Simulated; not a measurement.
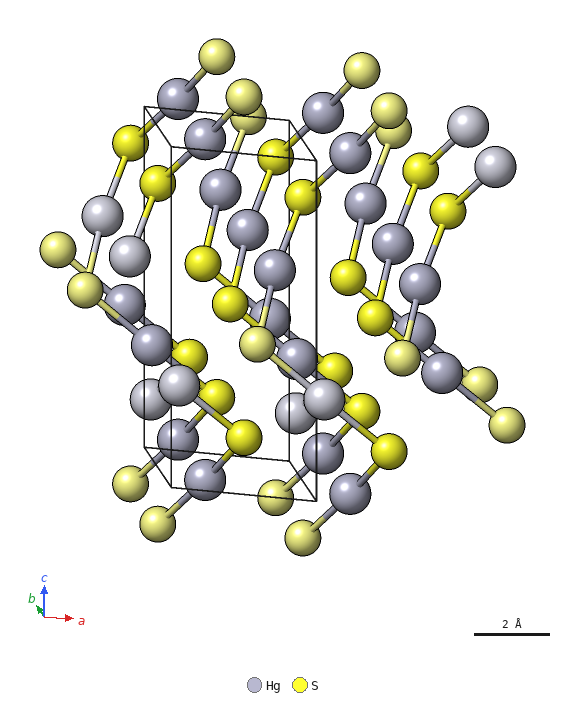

The structure (ball-and-stick view of the cell of the calculation, repeated 2 × 2 × 1, seen slightly off an axis; neighbours outside the cell are drawn fainter).

## Run report: HgS, band-structure calculation

- system: HgS (P3₂21, 6 atoms in the cell)
- method: DFT, PBE, plane waves, PAW, no spin polarisation

The structure derives from an entry of the Crystallography Open Database. The geometry comes from this level: r2scan-rvv10 (a point of a series of strains). It belongs to a series of runs on one base structure; here: hydrostatic strain -0.8%. Figures and captions count atoms from 1; the log counts them from 0 in places.

Input file
```yaml
crystal:
  lattice:
    - [4.1273442575, 0.0, 0.0]
    - [-2.0636721288, 3.5743849772, 0.0]
    - [0.0, 0.0, 9.455690056]
  atoms:
    - { symbol: Hg, position: [0.7133653329, 0.0, 0.6666666667] }
    - { symbol: Hg, position: [0.0, 0.7133653329, 0.3333333333] }
    - { symbol: Hg, position: [0.2866346671, 0.2866346671, 0.0] }
    - { symbol: S, position: [0.5006188579, 0.0, 0.1666666667] }
    - { symbol: S, position: [0.0, 0.5006188579, 0.8333333333] }
    - { symbol: S, position: [0.4993811421, 0.4993811421, 0.5] }
kpoints:
  mp_grid: { grid: [12, 12, 4] }
  band_path:
    path:
      - [0.0, 0.0, 0.0]
      - [0.5, 0.0, 0.0]
      - [0.3333333333, 0.3333333333, 0.0]
      - [0.0, 0.0, 0.5]
      - [0.5, 0.0, 0.5]
      - [0.3333333333, 0.3333333333, 0.5]
      - [-0.083333, 0.0, 0.375]
    npoints: 1
hamiltonian:
  xc: pbe
scf:
  occupations: { method: fermi_dirac, width: 0.02 }
  n_extra_bands: 5
output:
  forces: true
  stress: true
  eigenvalues: true
```

Launched with:
```bash
dft run input.yaml --threads 4 --pin off --max-ram 4608MiB --backend cpu --events-out ev --progress --plain --runs-dir out
```

Log
```
scf.n_extra_bands = 5 over 39 filled bands (N_el = 78.0): the run solves 44 bands
Engine: dft, x86_64-unknown-linux-gnu
Pseudopotentials: kind: paw
Pseudopotential: Hg, paw, valence charge 20, recommended cutoff 420 eV (normal), Hg.paw
Pseudopotential: S, paw, valence charge 6, recommended cutoff 420 eV (normal), S.paw
Functional definition: PBE
  parameter kappa = 0.804
  parameter beta = 0.06672455060314922
  exchange = pbe_x(kappa = kappa, mu = beta*pi^2/3)
  correlation = pbe_c(beta = beta)
Crystal: 6 atoms, lattice volume = 139.497 Å³
Basis set: ecut = 420 eV, 2683 PW (Γ), exchange–correlation on 60×60×128 points (8 copies of the dense FFT grid, shifted against one another)
Bands: 44, of which v1, the nominal top of the filled ones, is band 39 counted from 1 (38 counted from 0)
Symmetry: 6 space group operations
Space group: P3221 (ITA 154), of the structure as read, at distance tolerance 5.2e-5 Å
k-points: 69 of 576 (time reversal used)
Non-local potential: Hg, projectors of the file, l = 0: 3, l = 1: 2, l = 2: 2, l = 3: 1
Non-local potential: S, projectors of the file, l = 0: 2, l = 1: 2, l = 2: 2
PAW form: soft (Blöchl's): semilocal exchange-correlation on the pseudo side does not see the compensation charge
PAW one-centre angular grid: Hg, 590 points (default); XC on 64 Gauss nodes
PAW one-centre angular grid: S, 110 points (default); XC on 64 Gauss nodes
Initial density: superposition of atomic densities (neutral atoms: chi_scale 0, normalization atom), corrected by the library's trained network
Initial wavefunctions: pseudopotential atomic-orbital guess
Functional: x = pbe(κ = 0.804, μ = 0.2195149727645171), c = pbe(β = 0.06672455060314922)
SCF iter   1: F=—  HF=-44147.256696 eV  |F-HF|=—  |Δ(HF+E_count)|=         —  Δρ=1.55e-3  dr2=2.34e-3  ethr=1.77e-3  ⟨swp⟩=6.9  Hψ=11318  notcnv=0
preconditioner: auto → Resta (q_TF=auto, 2.476 Å⁻¹)  ε∞=7.2  [insulator: Δε(μ)=1.297 eV  Ē_g=9.272 eV  σ=0.020 eV  W_gap=1.00  n_scr=36 (ndim 8)  ℏωp=23.1 eV  f_vac=0.022  D(μ)=0.00/eV (n_scr^D=0)  ε∞_Penn≈7.2]
SCF iter   2: F=—  HF=-44147.260231 eV  |F-HF|=—  |Δ(HF+E_count)|=   3.54e-3  Δρ=7.58e-4  dr2=4.83e-4  ethr=2.99e-6  ⟨swp⟩=2.9  Hψ=7184  notcnv=0  defer=39
SCF iter   3: F=—  HF=-44147.260469 eV  |F-HF|=—  |Δ(HF+E_count)|=   2.38e-4  Δρ=1.88e-4  dr2=3.95e-5  ethr=6.19e-7  ⟨swp⟩=2.0  Hψ=4828  notcnv=0  defer=39
SCF iter   4: F=—  HF=-44147.260467 eV  |F-HF|=—  |Δ(HF+E_count)|=   1.87e-6  Δρ=4.63e-5  dr2=3.59e-6  ethr=5.06e-8  ⟨swp⟩=2.0  Hψ=4830  notcnv=0  defer=39
SCF iter   5: F=—  HF=-44147.260468 eV  |F-HF|=—  |Δ(HF+E_count)|=   1.38e-6  Δρ=1.21e-5  dr2=2.47e-7  ethr=4.61e-9  ⟨swp⟩=2.2  Hψ=4765  notcnv=0  defer=39
SCF iter   6: F=-44147.260468 eV  HF=-44147.260468 eV  |F-HF|=8.49e-9  |Δ(HF+E_count)|=   1.54e-7  Δρ=3.80e-6  dr2=2.25e-8  ethr=1.28e-10  ⟨swp⟩=7.8  Hψ=11733  notcnv=0
SCF 1 converged in 6 iterations: F = -44147.260468 eV  dr2 = 2.25e-8
  greatest PAW one-centre occupation: 1.000 electrons in one spin orbital (limit 2), on the Hg atom at site 2 (counted from 0), in its partial waves of l = 0
```

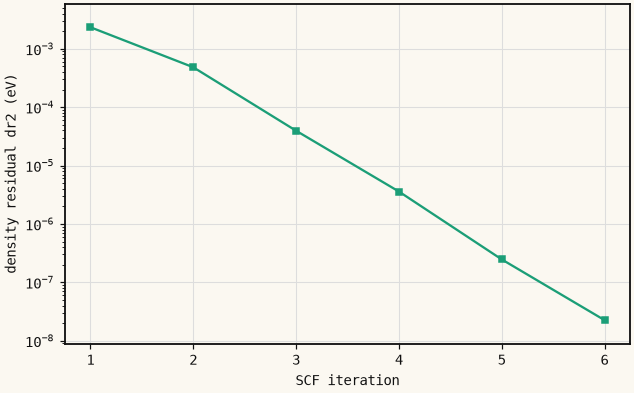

Convergence of the self-consistent field: density residual dr2 against the SCF iteration. The residual falls at every step.

```
NSCF: frozen V_eff on 7 k-points
SCF converged after 6 iterations
Free energy (F): -44147.260468 eV
Harris-Foulkes:  -44147.260468 eV  (|F-HF|=8.49e-9)
Internal energy: -44147.260468 eV  (E = F + TS)
E sigma→0 (E₀):  -44147.260468 eV
Fermi energy:    9.807618 eV
--- Per-component energies (eV) ---
  E_band       = -1406.738641
  E_kinetic    = 2130.106762
  E_local      = -9672.285398  (includes V_loc(G=0)·N_el)
  E_nonlocal   = 303.945464
  E_hartree    = 4108.469783
  E_xc         = -951.872426
  E_vxc        = -1048.232602  (∫ρ·V_xc dr)
  E_paw        = -31633.442299  (= ΣΔE_a)
  E_vpaw       = -1337.205248  (= ΣTr[D̂ρ^β])
  E_aug_tail   = 0.002794  (compensation charges beyond the density's cutoff)
  E_ewald      = -8432.185149
  E_smearing   = -0.000000  (= −TS)
  E_closure    = 0.000000  (closes the sum)
  Σ components = -44147.260468   (vs F -44147.260468, Δ=0.00e0)
--- Forces (eV/Å), atoms counted from 1 ---
  atom   1  Hg    -0.02024696    -0.00000000     0.00000000
  atom   2  Hg     0.01012348    -0.01753439     0.00000000
  atom   3  Hg     0.01012348     0.01753439    -0.00000000
  atom   4  S      0.10928415     0.00000000     0.00000000
  atom   5  S     -0.05464207     0.09464285    -0.00000000
  atom   6  S     -0.05464207    -0.09464285     0.00000000
  max |Σ_I F_I| component: 7.40e-17 eV/Å
--- Stress (GPa, compression-positive) ---
        3.637889       0.000000       0.000000
        0.000000       3.637889       0.000000
        0.000000       0.000000       3.839848
  P = ⅓ Tr σ = 3.7052 GPa (37.052 kbar)
--- Band table (eV; the first three rows and the last of 69) ---
  k-point 0: bands = ["-105.0774", "-105.0774", "-105.0774", "-53.6654", "-53.6654", "-53.6643", "-53.4826", "-53.4822", "-53.4822", "-53.4635", "-53.4635", "-53.4630", "-4.1974", "-3.2430", "-3.2430", "1.8981", "1.8981", "2.3053", "2.3602", "2.3602", "2.6588", "2.7968", "2.8753", "2.8753", "3.0877", "3.0877", "3.2009", "3.2009", "3.2594", "3.2596", "4.9702", "4.9702", "7.3189", "7.6801", "7.6801", "7.7683", "8.7525", "9.0954", "9.0954", "10.4306", "12.4061", "12.4061", "14.0572", "14.0572"]
  k-point 1: bands = ["-105.0774", "-105.0774", "-105.0774", "-53.6657", "-53.6651", "-53.6644", "-53.4825", "-53.4823", "-53.4822", "-53.4637", "-53.4633", "-53.4630", "-4.1271", "-3.6116", "-2.9170", "1.5131", "2.1340", "2.2637", "2.4157", "2.4894", "2.7022", "2.7696", "2.7930", "2.9074", "3.0991", "3.1017", "3.1574", "3.2123", "3.2520", "3.2872", "4.8567", "5.3032", "6.7508", "7.6836", "7.7287", "7.8794", "8.9268", "9.0472", "9.1319", "10.6889", "12.0525", "12.2672", "13.8678", "14.7954"]
  k-point 2: bands = ["-105.0774", "-105.0774", "-105.0774", "-53.6658", "-53.6647", "-53.6647", "-53.4825", "-53.4825", "-53.4821", "-53.4637", "-53.4632", "-53.4632", "-3.9237", "-3.9237", "-2.7797", "1.3365", "2.1977", "2.1977", "2.4841", "2.6690", "2.6690", "2.6872", "2.8501", "2.8501", "3.1104", "3.1361", "3.1542", "3.1542", "3.2857", "3.2857", "4.8354", "5.9361", "5.9361", "7.6942", "7.8248", "7.8248", "9.0263", "9.0996", "9.0996", "11.3483", "11.3483", "12.1338", "13.8655", "15.0138"]
  k-point 68: bands = ["-105.0774", "-105.0774", "-105.0774", "-53.6661", "-53.6649", "-53.6649", "-53.4828", "-53.4828", "-53.4825", "-53.4636", "-53.4635", "-53.4635", "-3.3690", "-3.3690", "-2.9389", "1.5532", "2.4183", "2.4183", "2.6170", "2.7367", "2.7367", "2.8050", "2.9292", "2.9292", "3.2178", "3.2649", "3.2828", "3.2828", "3.4071", "3.4071", "4.9207", "5.1136", "5.1136", "6.5392", "6.5392", "7.0689", "7.1196", "7.1196", "8.5766", "11.7346", "12.4617", "12.4617", "14.1167", "14.1167"]
```

File bands.tsv
```
# k_distance	band_0	band_1	band_2	band_3	band_4	band_5	band_6	band_7	band_8	band_9	band_10	band_11	band_12	band_13	band_14	band_15	band_16	band_17	band_18	band_19	band_20	band_21	band_22	band_23	band_24	band_25	band_26	band_27	band_28	band_29	band_30	band_31	band_32	band_33	band_34	band_35	band_36	band_37	band_38	band_39	band_40	band_41	band_42	band_43
# fermi_ev = 9.807618
# lock_threshold_ev = 1e-6
# [0, 0, 0] at k_distance = 0.000000
# [0.5, 0, 0] at k_distance = 0.878918
# [0.3333333333, 0.3333333333, 0] at k_distance = 1.386362
# [0, 0, 0.5] at k_distance = 2.454249
# [0.5, 0, 0.5] at k_distance = 3.333167
# [0.3333333333, 0.3333333333, 0.5] at k_distance = 3.840611
# [-0.083333, 0, 0.375] at k_distance = 4.987717
# levels_relative_to = fermi_ev
# free_energy_ev = -44147.260468
# largest_residual_norms_ev = 5.028e-4 5.117e-4 5.430e-4 6.076e-4 5.795e-4 5.749e-4 6.089e-4 6.731e-4 6.637e-4 6.095e-4 6.547e-4 6.471e-4 4.611e-4 5.468e-4 7.051e-4 7.793e-4 8.599e-4 7.208e-4 7.442e-4 8.229e-4 8.641e-4 7.465e-4 6.263e-4 6.632e-4 4.563e-4 5.109e-4 3.732e-4 4.422e-4 4.844e-4 6.437e-4 8.185e-4 1.032e-3 1.027e-3 1.389e-3 1.332e-3 1.280e-3 7.720e-4 1.046e-3 1.082e-3 1.076e-3 9.014e-4 7.449e-4 1.328e-3 1.860e-3
0.000000	-114.885001	-114.884983	-114.884983	-63.473065	-63.473065	-63.471890	-63.290177	-63.289860	-63.289860	-63.271153	-63.271153	-63.270587	-14.004992	-13.050624	-13.050624	-7.909515	-7.909515	-7.502354	-7.447414	-7.447414	-7.148816	-7.010861	-6.932285	-6.932285	-6.719904	-6.719904	-6.606700	-6.606700	-6.548248	-6.548038	-4.837455	-4.837455	-2.488706	-2.127487	-2.127487	-2.039352	-1.055156	-0.712200	-0.712200	0.622950	2.598525	2.598525	4.249548	4.249548
0.878918	-114.884994	-114.884981	-114.884980	-63.473332	-63.473201	-63.472098	-63.290553	-63.290323	-63.290092	-63.271276	-63.271056	-63.271000	-13.389422	-13.009019	-12.815950	-7.930446	-7.842950	-7.488126	-7.358241	-7.237719	-7.224421	-6.922055	-6.787254	-6.679968	-6.652156	-6.557443	-6.536232	-6.480776	-6.464526	-5.923228	-5.199281	-4.960790	-4.522331	-3.324537	-3.163643	-2.777418	-1.817593	-1.437774	-1.336033	0.948702	2.241669	2.294581	2.799828	4.889665
1.386362	-114.884993	-114.884981	-114.884981	-63.473289	-63.473289	-63.472133	-63.290558	-63.290271	-63.290271	-63.271166	-63.271166	-63.271057	-13.295752	-12.905055	-12.905055	-7.913003	-7.913003	-7.281246	-7.281246	-7.240116	-7.088446	-6.818323	-6.818323	-6.651831	-6.649871	-6.649871	-6.519950	-6.498030	-6.498030	-6.179327	-4.851806	-4.642096	-4.642096	-4.003129	-3.339794	-3.339794	-2.021945	-1.498311	-1.498311	1.739688	2.006146	2.006146	4.916699	4.982522
2.454249	-114.884995	-114.884995	-114.884977	-63.473467	-63.472287	-63.472287	-63.290073	-63.290073	-63.289760	-63.271349	-63.270780	-63.270780	-13.731277	-13.731277	-12.587293	-8.471101	-7.609921	-7.609921	-7.323558	-7.138582	-7.138582	-7.120378	-6.957530	-6.957530	-6.697257	-6.671525	-6.653452	-6.653452	-6.521939	-6.521939	-4.972232	-3.871479	-3.871479	-2.113377	-1.982776	-1.982776	-0.781289	-0.708054	-0.708054	1.540688	1.540688	2.326156	4.057887	5.206146
3.333167	-114.884990	-114.884989	-114.884976	-63.473657	-63.472543	-63.472438	-63.290508	-63.290398	-63.290065	-63.271278	-63.271077	-63.270982	-13.320254	-13.169185	-12.717582	-8.281077	-7.547851	-7.531019	-7.259206	-7.128845	-6.960381	-6.911069	-6.840347	-6.746387	-6.639481	-6.554347	-6.500131	-6.498418	-6.425381	-6.423402	-5.289224	-4.821271	-4.315411	-3.563215	-2.838885	-2.474433	-2.469493	-1.412173	-1.356117	1.257495	1.839455	2.481305	3.416368	4.493452
3.840611	-114.884989	-114.884989	-114.884977	-63.473674	-63.472518	-63.472518	-63.290464	-63.290464	-63.290167	-63.271209	-63.271091	-63.271091	-13.176588	-13.176588	-12.746469	-8.254394	-7.389324	-7.389324	-7.190568	-7.070941	-7.070941	-7.002626	-6.878415	-6.878415	-6.589826	-6.542759	-6.524799	-6.524799	-6.400489	-6.400489	-4.886879	-4.694024	-4.694024	-3.268430	-3.268430	-2.738684	-2.688060	-2.688060	-1.231012	1.927015	2.654057	2.654057	4.309055	4.309055
4.987717	-114.884997	-114.884992	-114.884977	-63.473448	-63.472487	-63.472134	-63.290141	-63.290045	-63.289789	-63.271332	-63.270881	-63.270715	-13.816770	-13.559839	-12.631168	-8.408871	-7.622165	-7.542200	-7.349481	-7.204903	-7.117592	-7.073543	-6.988676	-6.913736	-6.714801	-6.685178	-6.661691	-6.607270	-6.536734	-6.513167	-4.956373	-4.244231	-3.583517	-2.237039	-2.044003	-1.967068	-1.021362	-0.931431	-0.666316	1.317371	2.043032	2.695418	3.755278	4.921014
```

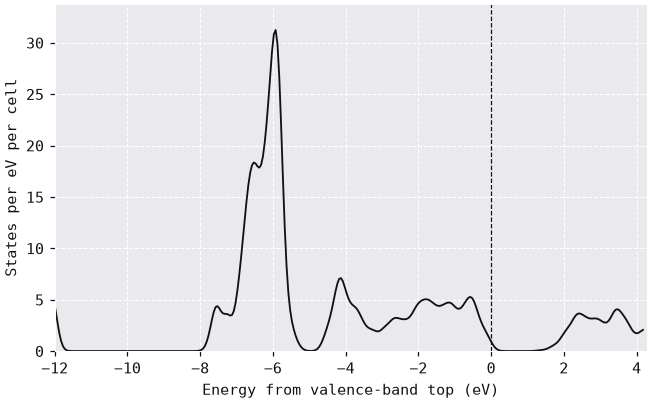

Density of states (the curve is built from the levels of the k mesh with Gaussians 0.3 eV wide, which also blur the band edges), with energies from the valence-band top. There is a gap of 1.30 eV on the k-point mesh. Small ripples come from the finite k-point mesh.

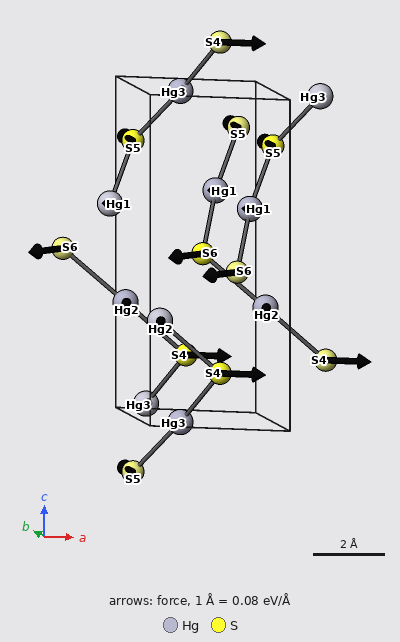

Forces on the atoms as black arrows (ball-and-stick view of the cell of the calculation, seen slightly off an axis; neighbours outside the cell are drawn fainter; atoms are numbered from 1 in the order of the input). The largest act on all 3 S atoms (0.11 eV/Å). The geometry is not a stationary point of this energy.

Key numbers

```json
{"quantity": "outcome", "value": "converged"}
{"quantity": "space group (tolerance 0.01 Å)", "value": "P3₂21 (154)"}
{"quantity": "electrons treated", "value": "78"}
{"quantity": "free energy", "value": "−44147.2605 eV"}
{"quantity": "Fermi energy", "value": "9.808 eV"}
{"quantity": "gap on the k-point mesh", "value": "1.30 eV"}
{"quantity": "pressure", "value": "3.71 GPa"}
{"quantity": "largest force (length of the vector)", "value": "0.109 eV/Å"}
{"quantity": "hardware", "value": "4 threads of Intel Xeon @ 2.50GHz (Skylake/Cascade Lake), 189 GiB of memory available, shared host"}
{"quantity": "wall time", "value": "20 s (CPU time 64 s)"}
{"quantity": "peak memory", "value": "0.63 GiB"}
```

Remarks

Spin–orbit coupling is left out, which matters for Hg.
